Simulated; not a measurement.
# TiAl3: what the fields show

The calculation's input:

```
crystal:
  lattice:
    - [-1.9075708801, 1.9075708801, 4.2765669297]
    - [1.9075708801, -1.9075708801, 4.2765669297]
    - [1.9075708801, 1.9075708801, -4.2765669297]
  atoms:
    - { symbol: Ti, position: [0.0, -0.0103792811, -0.0103792811] }
    - { symbol: Al, position: [0.5, 0.4897383058, -0.0102616942] }
    - { symbol: Al, position: [0.75, 0.2643376062, 0.5143376062] }
    - { symbol: Al, position: [0.25, 0.7643376062, 0.5143376062] }
basis:
  ecutwfc: 520.0
kpoints:
  mp_grid: { grid: [14, 14, 14] }
hamiltonian:
  xc: pbesol
  pseudopotentials: { kind: paw, paw: { folder: soft_1 } }
scf:
  occupations: { method: gaussian, width: 0.15 }
output:
  forces: true
  stress: true
  eigenvalues: true
  write_density: true
  write_potential: true
  elf: true
  volumetric_format: npy
```

Run with:

```sh
dft run input.yaml --threads 2 --pin off --max-ram 4096MiB --backend cpu --events-out ev --progress --plain --runs-dir out
```

Below, planes, directions and counts refer to the conventional cell (a = 3.82 Å, b = 8.55 Å, c = 3.82 Å, α = 90.00°, β = 90.00°, γ = 90.00°).

Space group Imm2; a point of a scan over the structure, not its minimum; a cell that goes back to a database of computed crystals (as listed there, or changed since), not necessarily the ambient phase; not relaxed (largest force 0.4 eV/Å); computed without spin polarisation; PAW files of the earlier set (soft_1).

Level of theory: DFT PBEsol, scalar-relativistic, plane waves, PAW.

In a PAW calculation such maps are meaningful between the atoms, not at the nuclei.

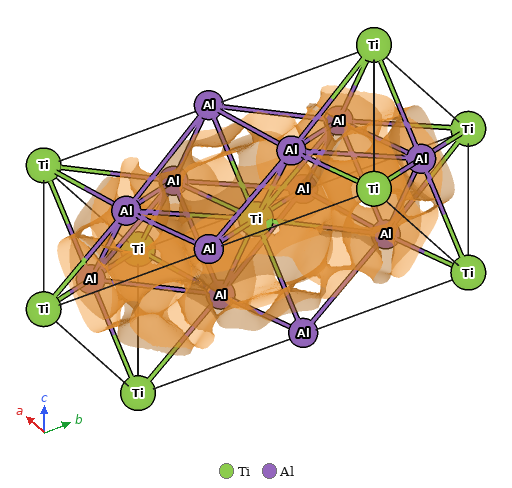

Figure 1. Isosurface of the electron localisation function at 0.6 (orange), seen at an oblique angle. Only the valence region is drawn (cores and ρ < 0.01 e/Å³ removed). Sticks mark near contacts.

> What do the ELF domains correspond to?

The surface consists of one network that runs through the whole crystal, counted in one cell of 8 atoms. Regions shared between cells count once. Along the contacts the grid gives the following. Ti–Al (2.70 Å): the ELF is about 0.40 at the midpoint. Al–Al (2.70 Å): the ELF peaks at about 0.70 between the atoms.

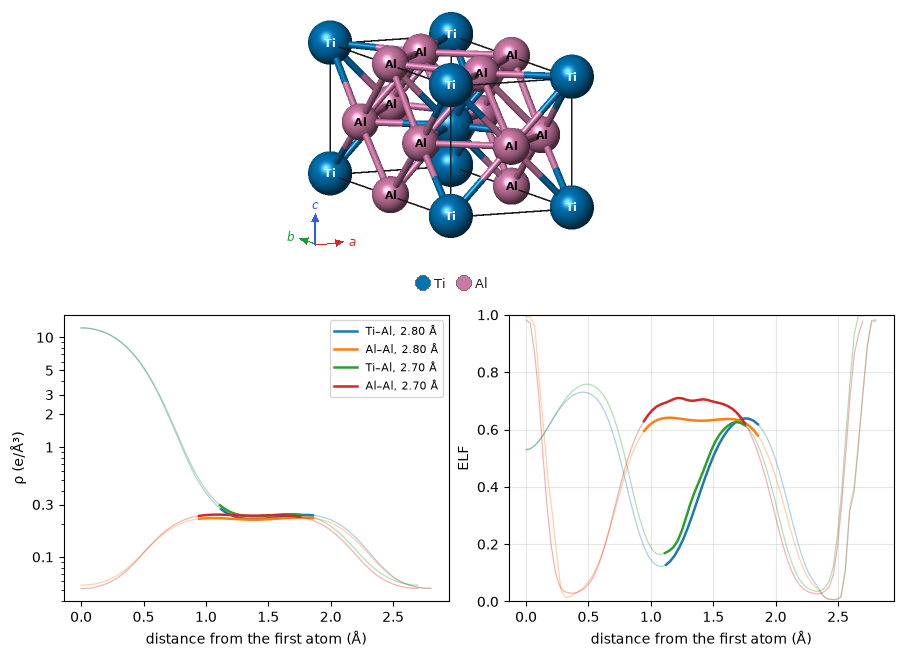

Figure 2. Valence pseudo-density and electron localisation function along straight lines between neighbouring atoms. Thin, pale parts lie inside the atomic spheres. The structure is drawn too.

> What can be read from the curves?

Ti–Al (2.80 Å): ρ is about 0.22 e/Å³ halfway; the ELF is about 0.40 at the midpoint.
Al–Al (2.80 Å): the density is about 0.22 e/Å³ at the midpoint; the ELF peaks at about 0.65 between the atoms.
Ti–Al (2.70 Å): the density is about 0.23 e/Å³ at the midpoint; the ELF is about 0.40 at the midpoint.
Al–Al (2.70 Å): ρ is about 0.24 e/Å³ halfway; the ELF peaks at about 0.70 between the atoms.

> Does the calculation make it a metal, or give it a gap?

It is gapless in this calculation (a metal or semimetal).

The PBEsol single point behind this (4 atoms in its input) took 65 s on 2 threads of Arm Neoverse N1, with a peak memory of 0.83 GiB. The host was shared, and the program was a development build.
